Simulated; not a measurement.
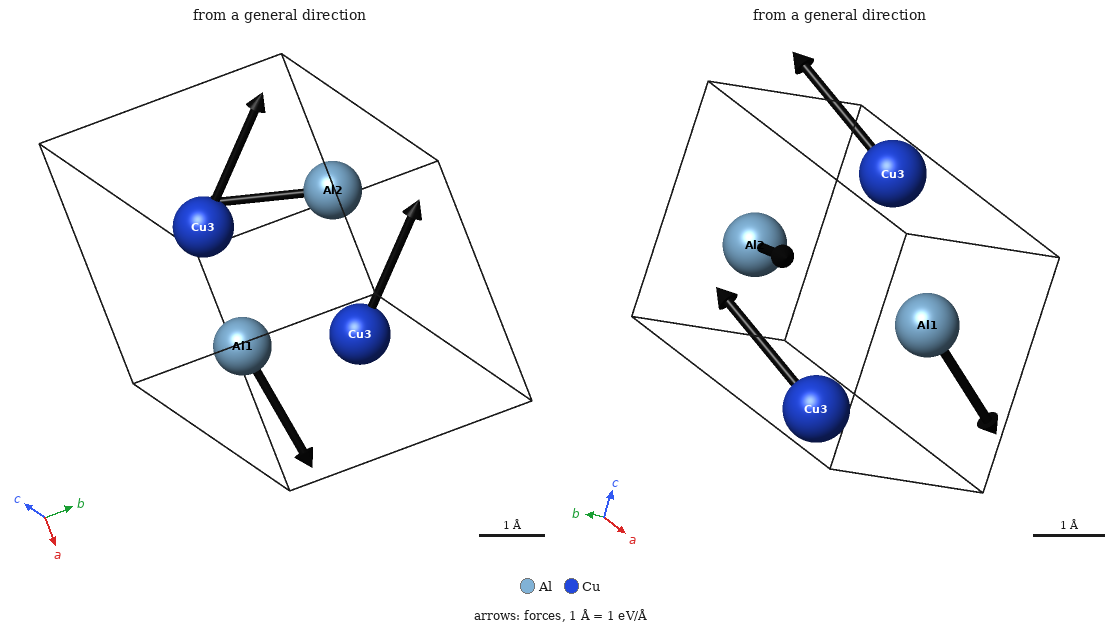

View from two general directions, drawn as a spheres-only model. One simulation cell is framed, with atoms on its boundary repeated. The arrows are the computed forces on the atoms.

System: Al2Cu. The numbers come from an electronic-structure code, DFT r2SCAN, scalar-relativistic, plane waves, PAW, using plane-wave cutoff 500 eV, 12×12×12 k-mesh, Gaussian smearing of 0.15 eV, no spin polarisation.

Question: Would an optimiser stop at this geometry?

Answer: No. The atoms still feel forces of up to about 1.9 eV/Å, far above a usual threshold of 0.01 to 0.03 eV/Å.

Question: What is the average force on each element?

Answer: Mean magnitudes: about Al 1.7 eV/Å, Cu 1.9 eV/Å.

Its origin is a structure listed in the Materials Project. The cell was then strained or its atoms displaced on purpose. It went into a calculation with the program.

Time and hardware: the r2SCAN single point behind this (3 atoms in its input) needed 3.1 min of wall time on 2 threads of Intel Xeon at 2.5 GHz (Skylake/Cascade Lake), with a peak memory of 1.2 GiB. The host was shared, so the time is rough. The program was a development build.
